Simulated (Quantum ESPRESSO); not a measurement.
# Electronic-structure run of In₂O₃ (part 1 of 2)

In₂O₃ (R-3c, 10 atoms in the cell), computed with Kohn-Sham DFT of a periodic cell, r2SCAN, SG15 PBE 1.2, no spin polarisation (Quantum ESPRESSO 7.5).

The structure derives from an entry of the Crystallography Open Database.

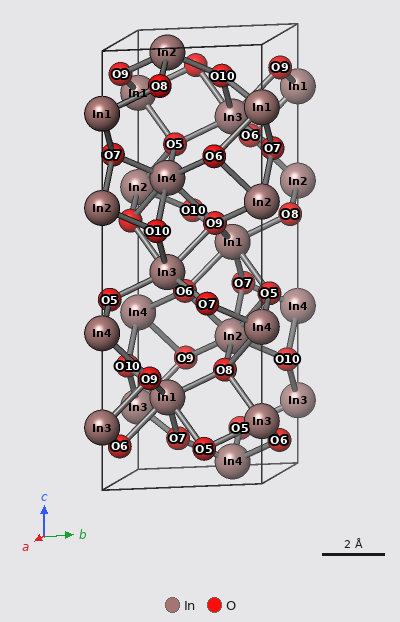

*The structure (ball-and-stick view of the cell 3 times as large as that of the calculation, set on its symmetry axes, seen slightly off an axis; atoms are numbered from 1 in the order of the input). An atom can appear more than once, as a periodic image.*

Near neighbours in the periodic cell (some may lie outside the picture): In has 6 O at 2.12 to 2.26 Å; O has 4 In at 2.12 to 2.26 Å.

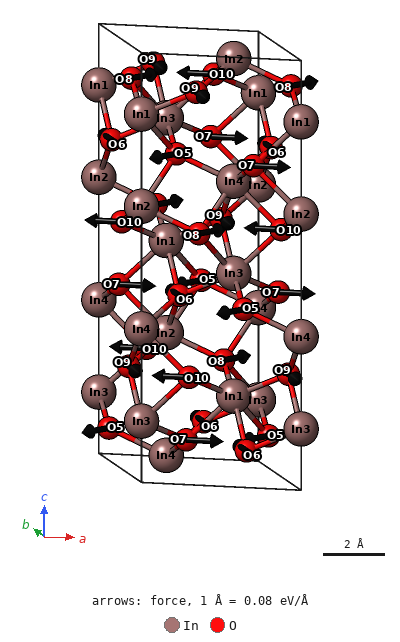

*Forces on the atoms as black arrows (ball-and-stick view of the cell 3 times as large as that of the calculation, set on its symmetry axes, seen slightly off an axis; atoms are numbered from 1 in the order of the input); the smallest are left out.*

The largest act on all 6 O atoms (0.10 eV/Å). The geometry is not a stationary point of this energy.

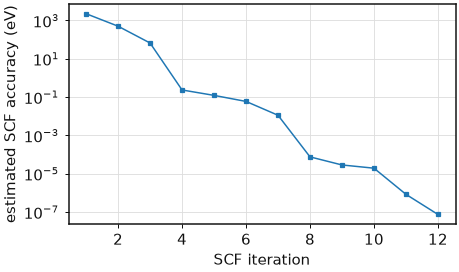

*Convergence of the self-consistent field: estimated SCF accuracy against the iteration.*

The field takes 12 iterations in all.

These pictures come from the run below.

The input
```
&CONTROL
  calculation = 'scf'
  prefix = 'pwscf'
  outdir = './tmp'
  pseudo_dir = './pseudo'
  tprnfor = .true.
  tstress = .true.
  disk_io = 'low'
/
&SYSTEM
  ibrav = 0
  celldm(1) = 8
  nat = 10
  ntyp = 2
  ecutwfc = 88
  nbnd = 57
  input_dft = 'r2scan'
  occupations = 'smearing'
  smearing = 'fd'
  degauss = 0.00367493
  nosym = .true.
/
&ELECTRONS
  conv_thr = 1d-08
  electron_maxstep = 120
  mixing_beta = 0.5
/
ATOMIC_SPECIES
In   114.8180 In_ONCV_PBE-1.2.upf
O     15.9990 O_ONCV_PBE-1.2.upf
CELL_PARAMETERS alat
  0.6480579528639   0.3741564335313   1.1424969195212
 -0.6480579528639   0.3741564335313   1.1424969195212
  0.0000000000000  -0.7483128670626   1.1424969195212
ATOMIC_POSITIONS crystal
In     0.8573100000    0.8573100000    0.8573100000
In     0.6426900000    0.6426900000    0.6426900000
In     0.1426900000    0.1426900000    0.1426900000
In     0.3573100000    0.3573100000    0.3573100000
O      0.0480000000    0.7500000000    0.4520000000
O      0.7500000000    0.4520000000    0.0480000000
O      0.4520000000    0.0480000000    0.7500000000
O      0.9520000000    0.2500000000    0.5480000000
O      0.2500000000    0.5480000000    0.9520000000
O      0.5480000000    0.9520000000    0.2500000000
K_POINTS automatic
3 3 3 0 0 0
```

File bands.in
```
&CONTROL
  calculation = 'bands'
  prefix = 'pwscf'
  outdir = './tmp'
  pseudo_dir = './pseudo'
  disk_io = 'low'
  verbosity = 'high'
/
&SYSTEM
  ibrav = 0
  celldm(1) = 8
  nat = 10
  ntyp = 2
  ecutwfc = 88
  nbnd = 57
  input_dft = 'r2scan'
  occupations = 'smearing'
  smearing = 'fd'
  degauss = 0.00367493
  nosym = .true.
/
&ELECTRONS
  conv_thr = 1d-08
  electron_maxstep = 120
  mixing_beta = 0.5
  diago_full_acc = .true.
  startingwfc = 'random'
/
ATOMIC_SPECIES
In   114.8180 In_ONCV_PBE-1.2.upf
O     15.9990 O_ONCV_PBE-1.2.upf
CELL_PARAMETERS alat
  0.6480579528639   0.3741564335313   1.1424969195212
 -0.6480579528639   0.3741564335313   1.1424969195212
  0.0000000000000  -0.7483128670626   1.1424969195212
ATOMIC_POSITIONS crystal
In     0.8573100000    0.8573100000    0.8573100000
In     0.6426900000    0.6426900000    0.6426900000
In     0.1426900000    0.1426900000    0.1426900000
In     0.3573100000    0.3573100000    0.3573100000
O      0.0480000000    0.7500000000    0.4520000000
O      0.7500000000    0.4520000000    0.0480000000
O      0.4520000000    0.0480000000    0.7500000000
O      0.9520000000    0.2500000000    0.5480000000
O      0.2500000000    0.5480000000    0.9520000000
O      0.5480000000    0.9520000000    0.2500000000
K_POINTS crystal
60
 0.0000000000  0.0000000000  0.0000000000 1
 0.0625000000  0.0000000000  0.0000000000 1
 0.1250000000  0.0000000000  0.0000000000 1
 0.1875000000  0.0000000000  0.0000000000 1
 0.2500000000  0.0000000000  0.0000000000 1
 0.3125000000  0.0000000000  0.0000000000 1
 0.3750000000  0.0000000000  0.0000000000 1
 0.4375000000  0.0000000000  0.0000000000 1
 0.5000000000  0.0000000000  0.0000000000 1
 0.5000000000  0.0396944186 -0.0396944186 1
 0.5000000000  0.0793888372 -0.0793888372 1
 0.5000000000  0.1190832558 -0.1190832558 1
 0.5000000000  0.1587776744 -0.1587776744 1
 0.5000000000  0.1984720930 -0.1984720930 1
 0.5000000000  0.2381665116 -0.2381665116 1
 0.7618334884  0.5000000000  0.2381665116 1
 0.7181945737  0.5000000000  0.2818054263 1
 0.6745556589  0.5000000000  0.3254443411 1
 0.6309167442  0.5000000000  0.3690832558 1
 0.5872778295  0.5000000000  0.4127221705 1
 0.5436389147  0.5000000000  0.4563610853 1
 0.5000000000  0.5000000000  0.5000000000 1
 0.4285714286  0.4285714286  0.4285714286 1
 0.3571428571  0.3571428571  0.3571428571 1
 0.2857142857  0.2857142857  0.2857142857 1
 0.2142857143  0.2142857143  0.2142857143 1
 0.1428571429  0.1428571429  0.1428571429 1
 0.0714285714  0.0714285714  0.0714285714 1
 0.0000000000  0.0000000000  0.0000000000 1
 0.0369083256  0.0000000000 -0.0369083256 1
 0.0738166512  0.0000000000 -0.0738166512 1
 0.1107249767  0.0000000000 -0.1107249767 1
 0.1476333023  0.0000000000 -0.1476333023 1
 0.1845416279  0.0000000000 -0.1845416279 1
 0.2214499535  0.0000000000 -0.2214499535 1
 0.2583582791  0.0000000000 -0.2583582791 1
 0.2952666046  0.0000000000 -0.2952666046 1
 0.3321749302  0.0000000000 -0.3321749302 1
 0.3690832558  0.0000000000 -0.3690832558 1
 0.6309167442  0.3690832558  0.0000000000 1
 0.5872778295  0.4127221705  0.0000000000 1
 0.5436389147  0.4563610853  0.0000000000 1
 0.5000000000  0.5000000000  0.0000000000 1
 0.5436389147  0.5436389147  0.0793888372 1
 0.5872778295  0.5872778295  0.1587776744 1
 0.6309167442  0.6309167442  0.2381665116 1
 0.6122143522  0.6122143522  0.2755712956 1
 0.5935119601  0.5935119601  0.3129760797 1
 0.5748095681  0.5748095681  0.3503808638 1
 0.5561071761  0.5561071761  0.3877856478 1
 0.5374047841  0.5374047841  0.4251904319 1
 0.5187023920  0.5187023920  0.4625952159 1
 0.5000000000  0.5000000000  0.5000000000 1
 0.5000000000  0.0000000000  0.0000000000 1
 0.5436389147  0.0615138760  0.0615138760 1
 0.5872778295  0.1230277519  0.1230277519 1
 0.6309167442  0.1845416279  0.1845416279 1
 0.6745556589  0.2460555039  0.2460555039 1
 0.7181945737  0.3075693798  0.3075693798 1
 0.7618334884  0.3690832558  0.3690832558 1
```

Launched with:
```bash
OMP_NUM_THREADS=1 mpirun -n 2 pw.x -nk 2 -in pw.in > pw.out
OMP_NUM_THREADS=1 mpirun -n 2 pw.x -nk 2 -in bands.in > bands.out
```

Output
```
This program is part of the open-source Quantum ESPRESSO suite
     for quantum simulation of materials; please cite
         "P. Giannozzi et al., J. Phys.:Condens. Matter 21 395502 (2009);
         "P. Giannozzi et al., J. Phys.:Condens. Matter 29 465901 (2017);
         "P. Giannozzi et al., J. Chem. Phys. 152 154105 (2020);
          URL
     in publications or presentations arising from this work. More details at

     IMPORTANT: XC functional enforced from input :
     Exchange-correlation= R2SCAN
                           (   0   0   0   0   0 497 498)
     Any further DFT definition will be discarded
     Please, verify this is what you really want

     K-points division:     npool     =       2
     Subspace diagonalization in iterative solution of the eigenvalue problem:
     a serial algorithm will be used

     G-vector sticks info
     --------------------
     sticks:   dense  smooth     PW     G-vecs:    dense   smooth      PW
     Sum        2791    2791    775                94873    94873   13709

     Using Slab Decomposition

     bravais-lattice index     =            0
     lattice parameter (alat)  =       8.0000  a.u.
     unit-cell volume          =     851.0269 (a.u.)^3
     number of atoms/cell      =           10
     number of atomic types    =            2
     number of electrons       =        88.00
     number of Kohn-Sham states=           57
     kinetic-energy cutoff     =      88.0000  Ry
     charge density cutoff     =     352.0000  Ry
     scf convergence threshold =      1.0E-08
     mixing beta               =       0.5000
     number of iterations used =            8  plain     mixing
     Exchange-correlation= R2SCAN
                           (   0   0   0   0   0 497 498)

     celldm(1)=   8.000000  celldm(2)=   0.000000  celldm(3)=   0.000000
     celldm(4)=   0.000000  celldm(5)=   0.000000  celldm(6)=   0.000000

     crystal axes: (cart. coord. in units of alat)
               a(1) = (   0.648058   0.374156   1.142497 )
               a(2) = (  -0.648058   0.374156   1.142497 )
               a(3) = (   0.000000  -0.748313   1.142497 )

     reciprocal axes: (cart. coord. in units 2 pi/alat)
               b(1) = (  0.771536  0.445446  0.291759 )
               b(2) = ( -0.771536  0.445446  0.291759 )
               b(3) = ( -0.000000 -0.890893  0.291759 )

     PseudoPot. # 1 for In read from file:
     In_ONCV_PBE-1.2.upf
     Pseudo is Norm-conserving, Zval = 13.0
     Generated using ONCVPSP code by D. R. Hamann
     Using radial grid of  602 points,  6 beta functions with:
                l(1) =   0
                l(2) =   0
                l(3) =   1
                l(4) =   1
                l(5) =   2
                l(6) =   2

     PseudoPot. # 2 for O  read from file:
     O_ONCV_PBE-1.2.upf
     Pseudo is Norm-conserving, Zval =  6.0
     Generated using ONCVPSP code by D. R. Hamann
     Using radial grid of  602 points,  4 beta functions with:
                l(1) =   0
                l(2) =   0
                l(3) =   1
                l(4) =   1

     atomic species   valence    mass     pseudopotential
     In               13.00   114.81800     In( 1.00)
     O                 6.00    15.99900     O ( 1.00)

     No symmetry found

   Cartesian axes

     site n.     atom                  positions (alat units)
         1        In     tau(   1) = (  -0.0000000   0.0000000   2.9384221  )
         2        In     tau(   2) = (   0.0000000   0.0000000   2.2028140  )
         3        In     tau(   3) = (   0.0000000  -0.0000000   0.4890687  )
         4        In     tau(   4) = (  -0.0000000  -0.0000000   1.2246767  )
         5        O      tau(   5) = (  -0.4549367  -0.0396606   1.4281211  )
         6        O      tau(   6) = (   0.1931213   0.4138170   1.4281211  )
         7        O      tau(   7) = (   0.2618154  -0.3741564   1.4281211  )
         8        O      tau(   8) = (   0.4549367   0.0396606   1.9993696  )
         9        O      tau(   9) = (  -0.1931213  -0.4138170   1.9993696  )
        10        O      tau(  10) = (  -0.2618154   0.3741564   1.9993696  )

     number of k points=    14  Fermi-Dirac smearing, width (Ry)=  0.0037
                       cart. coord. in units 2pi/alat
        k(    1) = (   0.0000000   0.0000000   0.0000000), wk =   0.0740741
        k(    2) = (  -0.0000000  -0.2969643   0.0972529), wk =   0.1481481
        k(    3) = (  -0.2571786   0.1484822   0.0972529), wk =   0.1481481
        k(    4) = (  -0.2571786  -0.1484822   0.1945058), wk =   0.1481481
        k(    5) = (  -0.2571786   0.4454465  -0.0000000), wk =   0.1481481
        k(    6) = (   0.2571786   0.1484822   0.0972529), wk =   0.1481481
        k(    7) = (   0.2571786  -0.1484822   0.1945058), wk =   0.1481481
        k(    8) = (   0.2571786   0.4454465  -0.0000000), wk =   0.1481481
        k(    9) = (  -0.0000000   0.2969643   0.1945058), wk =   0.1481481
        k(   10) = (  -0.0000000  -0.0000000   0.2917586), wk =   0.1481481
        k(   11) = (  -0.0000000   0.5939286   0.0972529), wk =   0.1481481
        k(   12) = (   0.5143573  -0.0000000  -0.0000000), wk =   0.1481481
        k(   13) = (   0.5143573  -0.2969643   0.0972529), wk =   0.1481481
        k(   14) = (   0.5143573   0.2969643  -0.0972529), wk =   0.1481481

     Dense  grid:    94873 G-vectors     FFT dimensions: (  72,  72,  72)

     WARNING: libxc functional with ID  497 depends
      on external parameters: check the user_guide of
      QE if you need to modify them or to check their
      default values.

     WARNING: libxc functional with ID  498 depends
      on external parameters: check the user_guide of
      QE if you need to modify them or to check their
      default values.

     Initial potential from superposition of free atoms

     starting charge      87.5760, renormalised to      88.0000
     Starting wfcs are random

     Self-consistent Calculation

     iteration #  1     ecut=    88.00 Ry     beta= 0.50
     Davidson diagonalization with overlap
     ethr =  1.00E-02,  avg # of iterations = 11.5

     total energy              =    -605.96494530 Ry
     estimated scf accuracy    <     160.14319795 Ry

     iteration #  2     ecut=    88.00 Ry     beta= 0.50
     Davidson diagonalization with overlap
     ethr =  1.00E-02,  avg # of iterations =  1.2

     total energy              =    -606.95181250 Ry
     estimated scf accuracy    <      35.76325324 Ry

     iteration #  3     ecut=    88.00 Ry     beta= 0.50
     Davidson diagonalization with overlap
     ethr =  1.00E-02,  avg # of iterations =  1.0

     total energy              =    -607.06989350 Ry
     estimated scf accuracy    <       4.76114565 Ry

     iteration #  4     ecut=    88.00 Ry     beta= 0.50
     Davidson diagonalization with overlap
     ethr =  5.41E-03,  avg # of iterations =  1.0

     total energy              =    -607.12193309 Ry
     estimated scf accuracy    <       0.01725757 Ry

     iteration #  5     ecut=    88.00 Ry     beta= 0.50
     Davidson diagonalization with overlap
     ethr =  1.96E-05,  avg # of iterations =  5.6

     total energy              =    -607.12373831 Ry
     estimated scf accuracy    <       0.00848360 Ry

     iteration #  6     ecut=    88.00 Ry     beta= 0.50
     Davidson diagonalization with overlap
     ethr =  9.64E-06,  avg # of iterations =  1.4

     total energy              =    -607.12373831 Ry
     estimated scf accuracy    <       0.00426104 Ry

     iteration #  7     ecut=    88.00 Ry     beta= 0.50
     Davidson diagonalization with overlap
     ethr =  4.84E-06,  avg # of iterations =  1.7

     total energy              =    -607.12374794 Ry
     estimated scf accuracy    <       0.00082396 Ry
```

The r2SCAN band structure behind this (10 atoms in its input) took 27 min on 2 MPI ranks of Intel Xeon 6975P-C (Granite Rapids). The host was shared with other jobs, which can slow a run.
